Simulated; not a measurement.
Cell and atoms:

```yaml
crystal:
  lattice:
    - [4.86765, 0.00000, 0.00000]
    - [0.00000, 4.86765, 0.00000]
    - [0.00000, 0.00000, 3.25703]
  atoms:
    - { symbol: Zr, position: [0.00000, 0.00000, 0.00000] }
    - { symbol: Zr, position: [0.50000, 0.50000, 0.50000] }
    - { symbol: O, position: [0.71603, 0.32755, 0.00000] }
    - { symbol: O, position: [0.21603, 0.17245, 0.50000] }
    - { symbol: O, position: [0.78397, 0.82755, 0.50000] }
    - { symbol: O, position: [0.28397, 0.67245, 0.00000] }
```

What would you see if this were drawn?

Answer. It has the composition ZrO$_{2}$. It belongs to space group Pnnm (No. 58) and has a primitive orthorhombic lattice. The cell comprises 2 formula units: 2 Zr, 4 O. Zr is surrounded by six O in a distorted octahedral arrangement at 2.11 Å. The O atoms are each bonded to three Zr at 2.11 Å. Some metal-metal contacts may not be counted. The bonds build a three-dimensional framework.

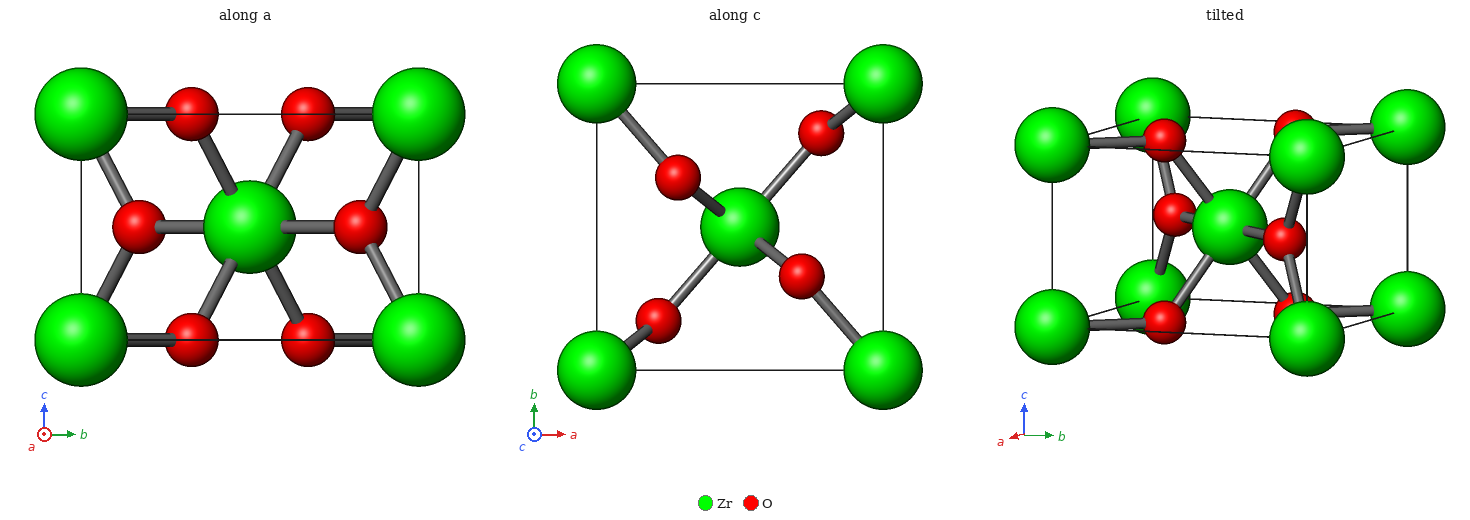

The crystal in a ball-and-stick representation, seen along the a axis, along the c axis and slightly off an axis. One conventional unit cell is framed, with atoms on its boundary repeated.

The structure comes from a structure listed in the Materials Project. The cell was then strained or its atoms displaced on purpose. The program was used for an electronic-structure calculation on it.

A run of the r2SCAN single point behind this (6 atoms in its input) needed 11 s of wall time on 2 threads of AMD EPYC 7R32 (Zen 2), with a peak memory of 0.65 GiB. Launch command: `dft run input.yaml --threads 2 --pin off --max-ram 5120MiB --backend cpu --events-out ev --progress --plain --runs-dir out`. The host was shared with other jobs. The program was a development build.
